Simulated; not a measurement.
Molecular dynamics, with input and output: GdNi2B2C (part 7 of 7)

Continued. System: GdNi2B2C (disordered cell, 18 atoms in the cell). Method: DFT PBEsol, scalar-relativistic, plane waves, PAW, spin-polarised; cutoff 420 eV, 1×1×1 k-mesh, Gaussian smearing of 0.1 eV, collinear spins. The structure derives from a Materials Project entry. It belongs to a series of runs on one base structure; here: quench, thermostat set-point from 2760 to 300 K.

Geometry of the input (Å; fractional positions):
```
6.0433  0.0000  0.0000
0.0000  6.0433  0.0000
0.0000  0.0000  6.0433
B  0.8225  0.4252  0.8503
B  0.1009  0.7612  0.2427
B  0.6691  0.9773  0.0109
B  0.0482  0.1524  0.5336
B  0.8824  0.9499  0.1854
B  0.4216  0.9815  0.6329
C  0.1721  0.5923  0.0974
C  0.0631  0.9798  0.3481
C  0.9412  0.4183  0.5957
Gd 0.5879  0.5127  0.5045
Gd 0.1961  0.2028  0.0181
Gd 0.9871  0.7853  0.7608
Ni 0.7329  0.6820  0.0510
Ni 0.7493  0.2478  0.0836
Ni 0.4273  0.9149  0.3125
Ni 0.7577  0.1068  0.7162
Ni 0.0403  0.4519  0.3134
Ni 0.4055  0.7296  0.8840
```

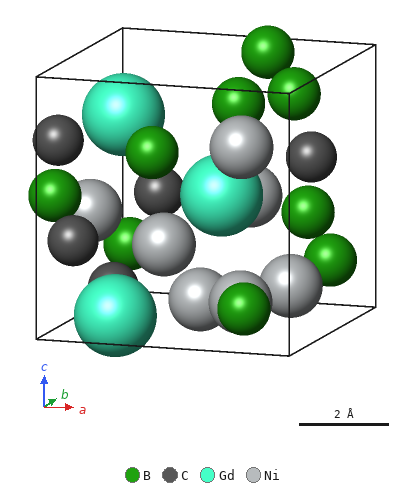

Fig. 1: The geometry at step 216 of the log (spheres-only view of the cell of the calculation, seen slightly off an axis).

### Trajectory as extended XYZ, continued
```
18
Lattice="6.0433 0.0000 0.0000 0.0000 6.0433 0.0000 0.0000 0.0000 6.0433" Properties=species:S:1:pos:R:3:forces:R:3 step=192 time_fs=384.0 energy=-64171.14352 temperature=1028.4 pressure_GPa=-4.16
B     5.0783    2.5521    5.4087    0.8493   0.1602  -2.1317
B     0.3071    5.0031    1.4324    0.4476  -1.4045  -1.1464
B     3.5205    5.6644   -0.1724    0.2306  -0.4632   0.4018
B    -0.3402    0.8774    2.6474    0.2995   1.2067   0.7469
B     4.8480    5.9523    0.8417    1.3587  -1.9207   0.3394
B     2.8876    6.0313    4.3897    0.6244   0.4378  -1.1314
C     0.6326    3.6278    0.6219    0.4816   2.4687  -1.3579
C     0.9660    5.9705    2.4985   -0.3688   0.4782  -1.5517
C     5.6926    2.3672    3.9324   -0.6868  -0.3735   1.0022
Gd    3.3011    2.9068    3.1146    0.3832   0.0992  -0.7626
Gd    1.3021    1.3971    0.3644    0.4622  -1.2748  -1.5058
Gd    6.6655    4.6992    4.3991   -1.8553  -0.8178   0.7117
Ni    4.6636    3.9948    0.7056   -0.6429  -0.2721  -0.3611
Ni    4.3815    1.5952    0.8910   -0.4423   1.9745  -0.3144
Ni    2.9500    5.7630    2.3178    0.5652   0.5738   0.5967
Ni    4.8039    0.7367    4.4068   -1.2221  -0.9300   1.3298
Ni    0.2475    2.9148    2.1757   -1.2431  -0.2917   4.0785
Ni    2.3740    4.0641    6.2792    0.7589   0.3489   1.0561
18
Lattice="6.0433 0.0000 0.0000 0.0000 6.0433 0.0000 0.0000 0.0000 6.0433" Properties=species:S:1:pos:R:3:forces:R:3 step=216 time_fs=432.0 energy=-64172.22425 temperature=696.6 pressure_GPa=-5.45
B     5.2639    2.6263    5.4998    0.3586   0.2226  -0.0958
B     0.5246    5.0253    1.2995   -1.0755  -1.7848  -0.5461
B     3.6160    5.6153   -0.2475    0.7006  -0.3437   1.7606
B     0.0573    1.1504    3.1017    0.1324  -1.4367  -0.3325
B     4.9488    6.0793    1.0080   -0.9099  -0.7932  -0.5720
B     2.7497    6.1017    4.4658    0.5975   0.2061  -1.1508
C     0.6164    3.5949    0.5666    0.9870   1.8918   1.2267
C     0.8669    6.0909    2.3180    0.3378   0.1293   1.4434
C     5.8227    2.1938    4.1621    0.2555   0.4450  -0.0994
Gd    3.4198    2.9577    2.9890   -0.1788   0.0315   0.3100
Gd    1.4069    1.4191    0.3739    0.1801  -0.7625  -1.8112
Gd    6.5561    4.6057    4.3495   -0.3162   1.6989   0.6703
Ni    4.6923    4.0642    0.7726    0.7777   1.2198  -0.9253
Ni    4.2734    1.7769    0.7962   -0.1281  -0.7418  -0.0902
Ni    3.0977    5.9116    2.4065    0.0296   0.1786   0.2653
Ni    4.6850    0.6384    4.6017   -0.1093   0.0961  -0.3340
Ni    0.2702    3.0104    2.4171    0.0095  -0.2530  -0.7196
Ni    2.5161    4.1156    6.3568   -1.6486  -0.0041   1.0007
18
Lattice="6.0433 0.0000 0.0000 0.0000 6.0433 0.0000 0.0000 0.0000 6.0433" Properties=species:S:1:pos:R:3:forces:R:3 step=240 time_fs=480.0 energy=-64172.80349 temperature=389.8 pressure_GPa=-5.22
B     5.4736    2.6437    5.5504   -0.1565   0.0963  -0.2607
B     0.3196    5.0784    1.5374    0.0008  -0.4928  -1.2568
B     3.5205    5.7620   -0.0308    0.1018  -0.7121  -0.1878
B     0.3746    1.0203    3.3500    0.0671   0.6868  -0.3731
B     5.1825    6.0717    0.5605   -0.4618  -0.6769   0.2313
B     2.9780    6.1283    4.2327   -0.3080  -0.2154   0.4436
C     0.6962    3.7521    0.7341    0.2840  -0.0457  -0.6590
C     1.0994    6.0040    2.4884    0.0211   0.9663   0.4460
C     5.9973    2.2197    4.1492    0.1118  -0.5366   0.8204
Gd    3.4885    3.0466    3.0090   -0.0615  -0.2769  -0.2155
Gd    1.5719    1.3552    0.3403   -0.9470  -0.0150  -0.3770
Gd    6.5645    4.6644    4.3735    0.4148   0.6543   1.3078
Ni    4.7505    4.0944    0.6520   -0.2668   0.3527  -0.4215
Ni    4.3958    1.7519    0.7867    0.0759   0.2419   0.0885
Ni    3.2728    5.9689    2.2842   -0.4149  -0.3463   0.2021
Ni    4.6715    0.6311    4.6967    1.6186   0.9154  -0.2776
Ni    0.2701    3.0098    2.4475   -0.1495  -0.5850  -0.5057
Ni    2.4804    4.0698    6.3781    0.0700  -0.0110   0.9950
```

### Summary

| quantity | value |
| --- | --- |
| outcome | finished |
| mean temperature over the second half | 1050 K |
| trajectory | 240 steps, 480 fs |
| ensemble | nvt_langevin |
| temperature in the input | 2760 K |
| time step | 2.0 fs |
| electrons treated | 192 |
| potential energy (free energy of the electrons) (last step) | −64172.8035 eV |
| Fermi energy (last step) | 13.426 eV |
| gap on the k-point mesh (last step) | 0.26 eV |
| net moment of the cell (last step) | 21.95 μB |
| integrated absolute moment (last step) | 22.23 μB |
| pressure (without the kinetic term) (last step) | −5.66 GPa |
| largest force (length of the vector) (last step) | 1.880 eV/Å |
| hardware | 8 threads of Arm Neoverse V1, 24 GiB of memory available, shared host |
| wall time | 7.1 min (CPU time 49 min) |
| peak memory | 0.64 GiB |

### Remarks

The k-point mesh is coarse (a preliminary or cheap run), so energies and forces are approximate. The electronic state found may not be the lowest one. Warnings of the run: the SCF threshold is loose for the printed forces; the SCF threshold is looser than advised for the printed stress. The mesh needn't hold the band edges, so the true gap of this method can differ. So short a trajectory is not equilibrated. The logged temperature at the start can lie below the typed one, since it is counted over all degrees of freedom. The thermostat's set value was ramped during the run, so the run isn't at equilibrium.
